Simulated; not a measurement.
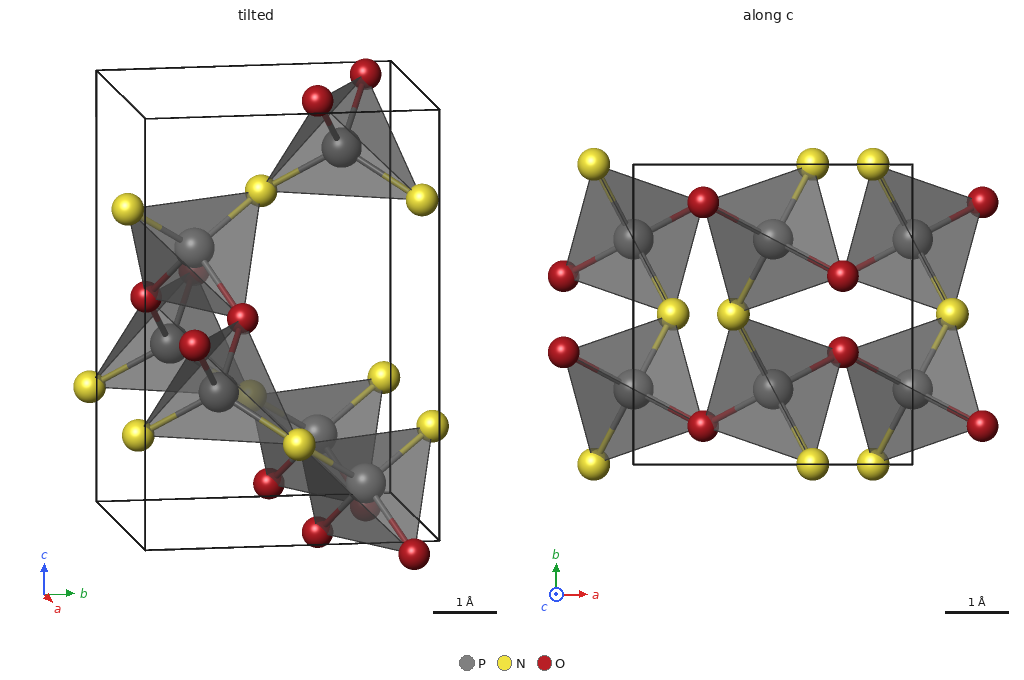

The crystal in a polyhedral representation, seen slightly off an axis and along the c axis. Atoms at the boundary of the conventional unit cell (the box) are drawn once for each face, edge or corner they touch. Some neighbours outside the box are added.

Describe the arrangement of the atoms.

- It has the composition PNO.
- Its lattice is body-centred orthorhombic, its space group I2_12_12_1 (No. 24).
- In the cell are 4 P, 4 N, 4 O, which makes 4 formula units.
- Each P atom is coordinated by two N and two O in a distorted tetrahedral arrangement (about 1.6 Å to N, 1.6 Å to O). Each N is bonded to two P in a bent arrangement at about 1.6 Å. Each O is bonded to two P in a bent arrangement at about 1.6 Å.
- The bonds build a three-dimensional framework.

The structure comes from a structure listed in the Materials Project. Earlier steps of the study may have refined or changed the cell and positions. An electronic-structure calculation with the program was run on it.

At this level of theory the cell isn't at rest (compressed, at 8 GPa), so its distances can differ from those at equilibrium, the more so the softer the solid.

Run time: the PBE single point behind this (6 atoms in its input) took 7.2 s on one thread of Arm Neoverse V2, with a peak memory of 0.36 GiB. The command was `dft run input.yaml --threads 1 --pin off --max-ram 2560MiB --backend cpu --events-out ev --progress --plain --runs-dir out`. The host was shared, and the program was a development build.
